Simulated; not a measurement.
**Geometry relaxation of InGaP₂ (part 3 of 3)**

The same run, continued: InGaP₂ (P1, 16 atoms in the cell); DFT PBEsol, scalar-relativistic, plane waves, PAW, no spin polarisation; cutoff 420 eV, 6×6×4 k-mesh, Gaussian smearing of 0.05 eV. The structure derives from a Materials Project entry. It belongs to a series of runs on one base structure; here: all atoms moved at random, sigma 0.1 A a component, cell strained at random, sigma 0.06; relaxed back.

Output, continued:
```
--- Relaxed structure (6 steps of the walk, 6 accepted, 2 SCFs on fresh bases) ---
  F+E_penalty+E_count = -42999.11504823 eV   max|allowed force component| = 5.240e-4 eV/Å   (the final SCF, on the basis selected at the relaxed cell)
  cell:  # Å, volume = 363.4286 Å³
    - [3.9988833922202653, -6.925039580002578, -0.0014052520496866672]
    - [-3.9992891213096464, -6.925190918869411, -0.0015493531006228745]
    - [-0.00018049381729186645, -4.618156431253402, -6.562457356730923]
  atoms:
    - { symbol: In, position: [0.0007227008065325835, 0.0007126521875293335, 0.4978453243197918] }
    - { symbol: In, position: [0.5007249969472001, 0.0007180279605726037, 0.4978443266461298] }
    - { symbol: In, position: [0.0007224483395549541, 0.5007101086348246, 0.49784963396261295] }
    - { symbol: In, position: [0.5007118140882175, 0.5007191970941818, 0.49785344425609745] }
    - { symbol: Ga, position: [0.5000721673795184, 0.5000597760348293, 0.9998133645256869] }
    - { symbol: Ga, position: [5.604174577894527e-5, 0.5000674253219101, 0.9998187387951785] }
    - { symbol: Ga, position: [0.5000710244357803, 6.761961391316129e-5, 0.9998151992965436] }
    - { symbol: Ga, position: [7.075310870219287e-5, 6.612699055030813e-5, 0.9998152056261965] }
    - { symbol: P, position: [0.6193545842923236, 0.6193581648596316, 0.6419184254920811] }
    - { symbol: P, position: [0.11934700676045046, 0.6193551833518909, 0.6419237707099755] }
    - { symbol: P, position: [0.6193535996111132, 0.11935791956483385, 0.6419214497037979] }
    - { symbol: P, position: [0.1193570945291263, 0.1193530975299597, 0.6419185619566488] }
    - { symbol: P, position: [0.12986053955746005, 0.12986532273108606, 0.11041582709156104] }
    - { symbol: P, position: [0.629861571497688, 0.12985861387040087, 0.1104182056682158] }
    - { symbol: P, position: [0.12985840898542228, 0.6298606180312649, 0.11041808462735067] }
    - { symbol: P, position: [0.6298512479151314, 0.6298661462226228, 0.11042243722213146] }
```

Trajectory as extended XYZ (Å, eV, eV/Å), 6 of the 8 frames kept, from step=1 to step=8:
```
16
Lattice="3.7755 -6.3798 -0.2685 -4.4999 -6.7981 -0.2590 -0.2337 -4.6425 -6.6484" Properties=species:S:1:pos:R:3:forces:R:3 step=1 energy=-42996.72474 pressure_GPa=3.06
In   -0.0887   -2.3369   -3.1320    0.2822   0.7540  -0.8109
In    1.8789   -5.6098   -3.4618    0.2229   1.1709  -0.0235
In   -2.3876   -5.7402   -3.4034    0.7218   0.2492  -2.2152
In   -0.4805   -8.9515   -3.4804    0.1747   1.5903  -0.5592
Ga   -0.7228  -11.1377   -6.8907    1.1254  -0.9534  -1.1273
Ga   -2.4394   -8.1699   -6.8488    0.0126   0.9013   0.4576
Ga    1.7243   -7.7478   -6.8515    0.0933  -1.3104   0.4588
Ga   -0.1398   -4.5009   -6.6557   -1.4771  -1.0797   0.7554
P    -0.6366  -10.9893   -4.7040   -0.0761  -1.5744   1.4758
P    -2.5986   -8.0112   -4.5465    0.3519   0.2870   1.0110
P     1.6705   -7.7569   -4.4774   -0.7147  -1.0566  -0.2676
P    -0.1284   -4.4204   -4.3089   -1.0180  -1.5705  -0.1435
P    -0.1111   -2.2445   -0.7208   -0.3564   0.6032   0.5877
P     1.6999   -5.5395   -0.9690    0.2310   1.0702   0.2198
P    -2.4875   -5.6769   -0.9989    0.4471   0.3826   0.0247
P    -0.4774   -8.8382   -1.0233   -0.0205   0.5364   0.1564
16
Lattice="3.9417 -6.6762 -0.1952 -4.1923 -6.8135 -0.2155 -0.0935 -4.6924 -6.6566" Properties=species:S:1:pos:R:3:forces:R:3 step=2 energy=-42998.70372 pressure_GPa=1.18
In   -0.0322   -2.3624   -3.2002   -0.0832   0.2091  -0.2564
In    1.9928   -5.7388   -3.4458    0.0134   0.1805  -0.0216
In   -2.0871   -5.7317   -3.5166   -0.6522  -0.1816  -0.0280
In   -0.1742   -9.0542   -3.4798   -0.2140   0.0535  -0.1308
Ga   -0.2980  -11.3966   -6.8467    0.4475  -0.2822  -0.5772
Ga   -2.1784   -8.1811   -6.7769    0.1017   0.3415   0.0328
Ga    1.9164   -8.0189   -6.7822    0.0440  -0.4739   0.1351
Ga   -0.0700   -4.6067   -6.6163   -0.5175  -0.5590  -0.0219
P    -0.2298  -11.2970   -4.5804    0.0396  -0.2713   0.7174
P    -2.2466   -8.0395   -4.4488    0.1278  -0.1109   0.1980
P     1.8641   -8.0101   -4.4231    0.2812  -0.0498  -0.0663
P    -0.0773   -4.6057   -4.2754    0.5145   0.1131  -0.2485
P    -0.0145   -2.2697   -0.7041   -0.3718   0.2460   0.0725
P     1.8973   -5.6432   -0.9246    0.0233   0.3324   0.2284
P    -2.2041   -5.7081   -0.9775    0.2864   0.2834  -0.0428
P    -0.1530   -9.0160   -0.9648   -0.0406   0.1691   0.0093
16
Lattice="3.9983 -6.9167 -0.0071 -4.0035 -6.9192 -0.0067 -0.0012 -4.6184 -6.5668" Properties=species:S:1:pos:R:3:forces:R:3 step=4 energy=-42999.10293 pressure_GPa=-0.00
In   -0.0008   -2.3096   -3.2661    0.0020   0.0007  -0.0038
In    2.0001   -5.7700   -3.2729   -0.0004   0.0026   0.0003
In   -2.0029   -5.7661   -3.2749    0.0004  -0.0022   0.0011
In   -0.0063   -9.2246   -3.2757    0.0026  -0.0022  -0.0007
Ga   -0.0036  -11.5364   -6.5730    0.0002  -0.0005   0.0039
Ga   -2.0016   -8.0796   -6.5698   -0.0011   0.0026   0.0054
Ga    2.0000   -8.0777   -6.5691   -0.0014  -0.0008   0.0050
Ga   -0.0004   -4.6176   -6.5647    0.0012  -0.0035   0.0030
P    -0.0061  -11.5317   -4.2242    0.0024  -0.0031  -0.0083
P    -2.0066   -8.0742   -4.2208    0.0021  -0.0008  -0.0069
P     1.9969   -8.0770   -4.2201    0.0010   0.0019  -0.0082
P     0.0002   -4.6160   -4.2158   -0.0026  -0.0006  -0.0101
P     0.0006   -2.3070   -0.7250   -0.0037   0.0005   0.0023
P     1.9987   -5.7660   -0.7313   -0.0004   0.0021   0.0053
P    -2.0025   -5.7671   -0.7330    0.0000   0.0025   0.0076
P    -0.0024   -9.2250   -0.7342   -0.0024   0.0004   0.0041
16
Lattice="3.9971 -6.9174 -0.0068 -4.0041 -6.9212 -0.0067 -0.0020 -4.6193 -6.5656" Properties=species:S:1:pos:R:3:forces:R:3 step=5 energy=-42999.10302 pressure_GPa=-0.00
In   -0.0004   -2.3097   -3.2683    0.0003   0.0000  -0.0001
In    1.9983   -5.7686   -3.2719    0.0001   0.0001   0.0002
In   -2.0025   -5.7699   -3.2720    0.0001  -0.0002   0.0003
In   -0.0043   -9.2287   -3.2752    0.0005  -0.0003   0.0001
Ga   -0.0054  -11.5386   -6.5712    0.0002   0.0000   0.0003
Ga   -2.0039   -8.0800   -6.5678    0.0000   0.0001   0.0004
Ga    1.9968   -8.0781   -6.5678    0.0001  -0.0001   0.0004
Ga   -0.0018   -4.6193   -6.5644    0.0003  -0.0002   0.0002
P    -0.0061  -11.5361   -4.2232    0.0000  -0.0001   0.0001
P    -2.0048   -8.0774   -4.2198    0.0001  -0.0001   0.0002
P     1.9960   -8.0759   -4.2198   -0.0001   0.0003   0.0001
P    -0.0022   -4.6170   -4.2163   -0.0003   0.0001   0.0000
P    -0.0015   -2.3072   -0.7265   -0.0004   0.0001  -0.0008
P     1.9971   -5.7659   -0.7301   -0.0003   0.0002  -0.0005
P    -2.0036   -5.7678   -0.7302   -0.0003   0.0001  -0.0004
P    -0.0050   -9.2265   -0.7334   -0.0004   0.0001  -0.0006
16
Lattice="3.9989 -6.9250 -0.0014 -3.9993 -6.9252 -0.0015 -0.0002 -4.6182 -6.5625" Properties=species:S:1:pos:R:3:forces:R:3 step=7 energy=-42999.11500 pressure_GPa=0.01
In   -0.0001   -2.3091   -3.2671   -0.0002  -0.0002   0.0002
In    1.9994   -5.7716   -3.2678   -0.0001  -0.0001   0.0000
In   -1.9997   -5.7717   -3.2679   -0.0001   0.0000   0.0005
In   -0.0003   -9.2342   -3.2686    0.0002  -0.0002   0.0003
Ga   -0.0003  -11.5433   -6.5627   -0.0004  -0.0001  -0.0003
Ga   -1.9999   -8.0808   -6.5620    0.0000  -0.0004  -0.0003
Ga    1.9993   -8.0808   -6.5619   -0.0002   0.0003  -0.0001
Ga   -0.0002   -4.6183   -6.5612    0.0001   0.0001  -0.0001
P    -0.0004  -11.5427   -4.2144    0.0001   0.0004  -0.0002
P    -1.9998   -8.0801   -4.2137    0.0000   0.0003  -0.0002
P     1.9993   -8.0801   -4.2136    0.0000   0.0003   0.0000
P    -0.0001   -4.6176   -4.2129    0.0001   0.0005  -0.0002
P    -0.0001   -2.3085   -0.7250    0.0001  -0.0001   0.0000
P     1.9994   -5.7710   -0.7257    0.0001  -0.0005   0.0002
P    -1.9997   -5.7711   -0.7258    0.0001  -0.0002   0.0001
P    -0.0003   -9.2336   -0.7265    0.0002   0.0000   0.0001
16
Lattice="3.9989 -6.9250 -0.0014 -3.9993 -6.9252 -0.0015 -0.0002 -4.6182 -6.5625" Properties=species:S:1:pos:R:3:forces:R:3 step=8 energy=-42999.11505 pressure_GPa=0.01
In   -0.0001   -2.3091   -3.2671   -0.0002  -0.0002   0.0002
In    1.9994   -5.7716   -3.2678   -0.0001  -0.0001   0.0000
In   -1.9997   -5.7717   -3.2679   -0.0001   0.0000   0.0005
In   -0.0003   -9.2342   -3.2686    0.0002  -0.0002   0.0003
Ga   -0.0003  -11.5433   -6.5627   -0.0004  -0.0001  -0.0003
Ga   -1.9999   -8.0808   -6.5620    0.0000  -0.0004  -0.0003
Ga    1.9993   -8.0808   -6.5619   -0.0002   0.0003  -0.0002
Ga   -0.0002   -4.6183   -6.5612    0.0001   0.0001  -0.0001
P    -0.0004  -11.5427   -4.2144    0.0001   0.0004  -0.0002
P    -1.9998   -8.0801   -4.2137    0.0000   0.0003  -0.0002
P     1.9993   -8.0801   -4.2136    0.0000   0.0003   0.0000
P    -0.0001   -4.6176   -4.2129    0.0001   0.0005  -0.0002
P    -0.0001   -2.3085   -0.7250    0.0001  -0.0001   0.0000
P     1.9994   -5.7710   -0.7257    0.0001  -0.0005   0.0002
P    -1.9997   -5.7711   -0.7258    0.0001  -0.0002   0.0001
P    -0.0003   -9.2336   -0.7265    0.0002   0.0000   0.0001
```

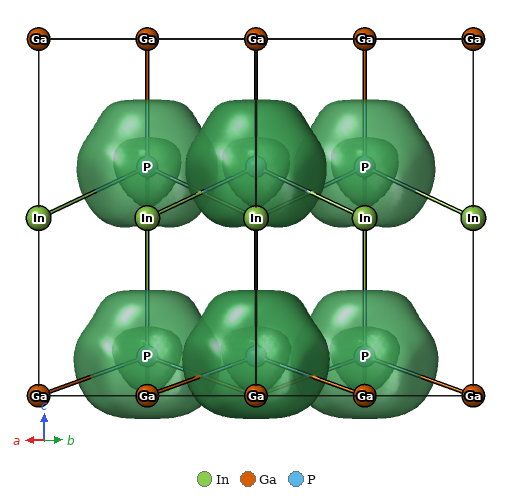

Figure 1. Isosurface of the ELF at 0.65 (green), seen along [110]. Core shells and regions of very low density are left out. Sticks mark near contacts. The outline is the calculation cell. Profiles from the grid: Ga–P (2.35 Å): the ELF is about 0.75 at the midpoint. In–P (2.49 Å): the ELF is about 0.55 at the midpoint. The plotted fields are those of the smooth pseudo-waves, so they aren't physical inside the PAW spheres.

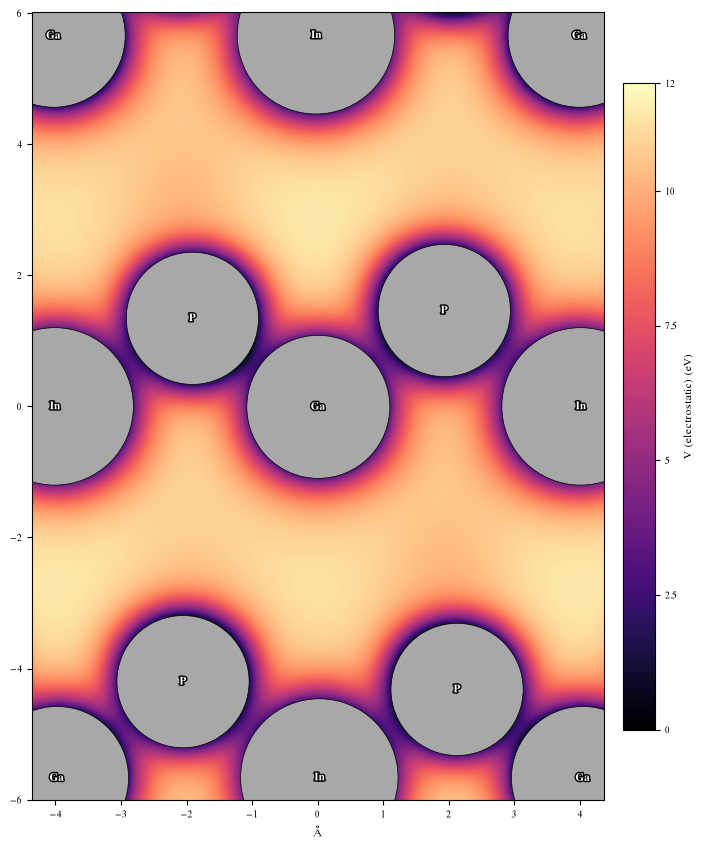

Figure 2. Electrostatic potential energy of an electron on the (11̄0) plane of the calculation cell. Grey discs, where drawn, cover atomic cores. Atoms in the plane: In, Ga and P. Outside the cores the potential energy rises away from the atoms and is highest about 2.4 Å from the nearest atoms; outside the discs it spans about 11 eV, and its zero is arbitrary.

This output came from the following input.

Input file:
```yaml
crystal:
  lattice:
    - [3.7755302994, -6.3798325669, -0.2684875037]
    - [-4.4999221337, -6.7980603874, -0.2589722811]
    - [-0.2336572878, -4.6424784067, -6.6483909925]
  atoms:
    - { symbol: In, position: [0.0154121655, 0.0082219987, 0.4701459916] }
    - { symbol: In, position: [0.5217049241, -0.0057636777, 0.4998497668] }
    - { symbol: In, position: [0.0018556308, 0.5065828943, 0.4921118973] }
    - { symbol: In, position: [0.5092335185, 0.5089551207, 0.4831023603] }
    - { symbol: Ga, position: [0.4773242654, 0.5093239287, 0.9973272308] }
    - { symbol: Ga, position: [0.0125502095, 0.5001796451, 1.0101483782] }
    - { symbol: Ga, position: [0.4978194749, -0.0180138939, 1.0111486544] }
    - { symbol: Ga, position: [-0.0006768539, -0.0215221805, 1.0019589765] }
    - { symbol: P, position: [0.5956206091, 0.6069444825, 0.6598494357] }
    - { symbol: P, position: [0.1055987753, 0.6320713553, 0.6549632263] }
    - { symbol: P, position: [0.6222641151, 0.117446192, 0.6437507741] }
    - { symbol: P, position: [0.1228174002, 0.0983857527, 0.6393132806] }
    - { symbol: P, position: [0.1372046628, 0.134738747, 0.097623745] }
    - { symbol: P, position: [0.6302652562, 0.14508257, 0.1146455005] }
    - { symbol: P, position: [0.1160460766, 0.6439041744, 0.1204736658] }
    - { symbol: P, position: [0.6349557699, 0.6334588907, 0.103599116] }
basis:
  ecutwfc: 420
kpoints:
  mp_grid: { grid: [6, 6, 4] }
hamiltonian:
  xc: pbesol
scf:
  occupations: { method: gaussian, width: 0.05 }
output:
  forces: true
  stress: true
  eigenvalues: true
  write_density: true
  write_potential: true
  elf: true
  volumetric_format: npy
relax:
  adjacent_minimum: "off"
  f_tol: 0.01
  max_steps: 80
  cell: { stress_tol: 0.1 }
```

Launch command:
```bash
dft run input.yaml --threads 2 --pin off --max-ram 5120MiB --backend cpu --events-out ev --progress --plain --runs-dir out
```

Key numbers:

| quantity | value |
| --- | --- |
| outcome | converged |
| space group (tolerance 0.01 Å) | P1 (1) → R3m (160) |
| electrons treated | 144 |
| free energy | −42999.1150 eV |
| Fermi energy | 7.381 eV |
| gap on the k-point mesh | 0.66 eV |
| pressure | 0.01 GPa |
| final volume | 363.43 Å³ |
| largest force (length of the vector) at the end | 0.001 eV/Å |
| final cell | a = 7.997 Å, b = 7.997 Å, c = 8.025 Å, α = 60.10°, β = 60.10°, γ = 60.01° |
| hardware | 2 threads of AMD EPYC (Zen 5), 32 GiB of memory available, shared host |
| wall time | 8.5 min (CPU time 17 min) |
| peak memory | 1.9 GiB |
